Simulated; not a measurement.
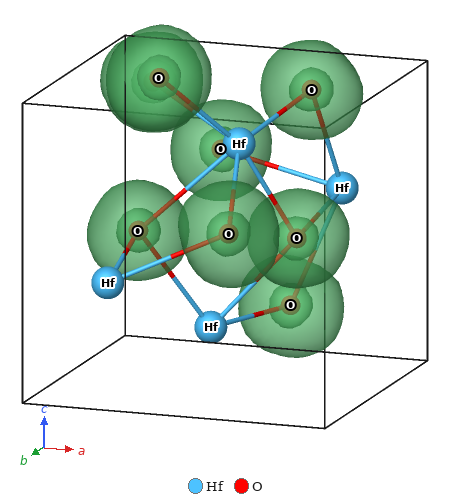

HfO₂. Isosurface of the electron localisation function at 0.7 (green), seen at an oblique angle. Core shells and regions of very low density are left out. Sticks mark near contacts.

Space group Pca2₁; a cell that goes back to a database of computed crystals (as listed there, or changed since), not necessarily the ambient phase.

These are results of Kohn-Sham DFT of a periodic cell, revPBE, built-in PAW, not measurements.

In a PAW calculation such maps are meaningful between the atoms, not at the nuclei.

```xyz
12
Lattice="5.3322 0.0000 0.0000 0.0000 5.0936 0.0000 0.0000 0.0000 5.1294" Properties=species:S:1:pos:R:3 pbc="T T T"
Hf    5.1573    3.7408    3.7884
Hf    2.8411    3.7408    1.2237
Hf    2.4912    1.3528    3.7884
Hf    0.1750    1.3528    1.2237
O     3.3891    4.7609    4.5382
O     4.6092    4.7609    1.9735
O     1.2032    2.7252    2.5119
O     1.4629    2.7252    5.0766
O     4.1290    2.3684    5.0766
O     3.8693    2.3684    2.5119
O     0.7230    0.3327    4.5382
O     1.9431    0.3327    1.9735
```

Q: Where are the electrons localised?

A: At this value the surface marks out eight regions wrapped around O (the valence shell of each), counted in one cell of 12 atoms. Regions shared between cells count once.

Values along some short contacts:
Hf–O (2.05 Å): the ELF peaks at about 0.85 in the valence shell of O, 0.6 Å from its nucleus, and drops to about 0.20 between the two atoms (no localised pair shows between them). Hf–O (2.14 Å): the ELF peaks at about 0.85 in the valence shell of O, 0.6 Å from its nucleus, and drops to about 0.20 between the two atoms; no shared electron pair shows on this line.

The revPBE cell relaxation behind this (12 atoms in its input) took 3.6 min of wall time on 4 threads of Intel Xeon at 2.5 GHz (Skylake/Cascade Lake), with a peak memory of 0.8 GiB. The command was `dft run input.yaml --threads 4 --pin off --max-ram 11264MiB --backend cpu --events-out ev --progress --plain --runs-dir out`. The host was shared, and the program was a development build.
